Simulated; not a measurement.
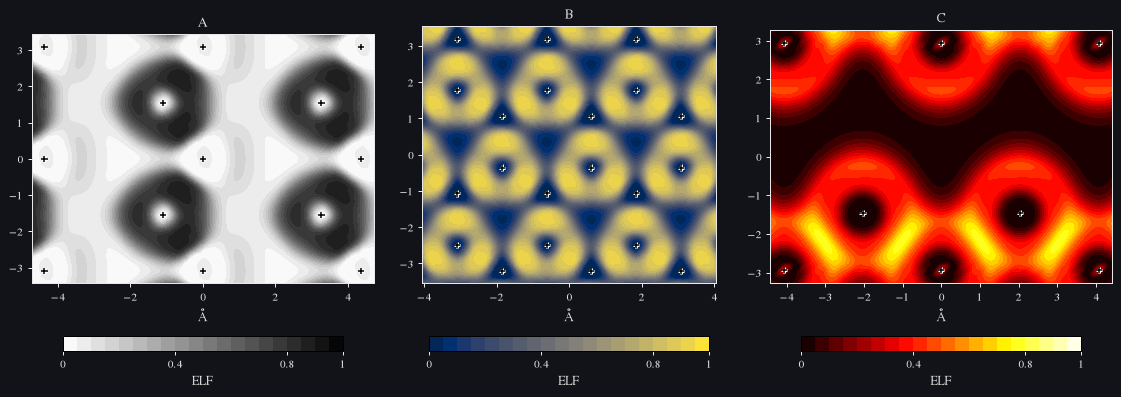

The ELF of 3 systems, each on a plane through atoms (crosses mark nuclei in the plane).

Method: DFT PBE, scalar-relativistic, plane waves, PAW.

System 1: BN, the (001) plane of the conventional cell. Space group P6₃/mmc; computed pressure about 15 GPa in this cell.

System 2: Ge, the (010) plane of the conventional cell. Space group I4₁/amd; changed on purpose from its base cell (strain +0.0175 x Voigt [0, 1, 0, 0, 0, 0], atoms carried along).

```
Ge
1.0
     2.88053    0.00000    2.88053
     2.88053    0.00000   -2.88053
     0.00000    5.86189    0.00000
Ge
4
Direct
  0.00000 0.50000 0.75000
  0.50000 0.00000 0.25000
  0.50000 0.50000 0.00000
  0.00000 0.00000 0.50000
```

System 3: AlN, the (011) plane of the conventional cell. Space group F-43m; a cell that goes back to a database of computed crystals (as listed there, or changed since), not necessarily the ambient phase; computed pressure about 5 GPa in this cell.

```
Al N
1.0
     4.36799    0.00000    0.00000
     0.00000    0.00000   -4.36799
     0.00000    4.36799    0.00000
Al N
4 4
Direct
  0.50000 0.50000 0.00000
  0.00000 0.50000 0.50000
  0.00000 0.00000 0.00000
  0.50000 0.00000 0.50000
  0.75000 0.75000 0.25000
  0.25000 0.75000 0.75000
  0.25000 0.25000 0.25000
  0.75000 0.25000 0.75000
```

**Which map belongs to which system?**

Panel A is system 3, AlN: the plane holds Al and N. Al–N (1.89 Å): the ELF peaks at about 0.90 between the atoms; a polar covalent bond. Panel B is system 1, BN: the plane holds B and N. B–N (1.42 Å): the ELF peaks at about 0.95 between the atoms (a polar covalent bond). Panel C is system 2, Ge: the plane holds Ge. Ge–Ge (2.51 Å): the ELF peaks at about 0.75 between the atoms.

Time and hardware: 3 timed runs behind this (PBE single point; inputs of 2 to 4 atoms) needed 0.73 to 32 s of wall time each, on one thread of various Arm Neoverse and Intel Xeon processors. Launch command: `dft run input.yaml --threads 1 --pin off --max-ram 2560MiB --backend cpu --events-out ev --progress --plain --runs-dir out`. The hosts were shared, so the times are rough. The program was a development build.
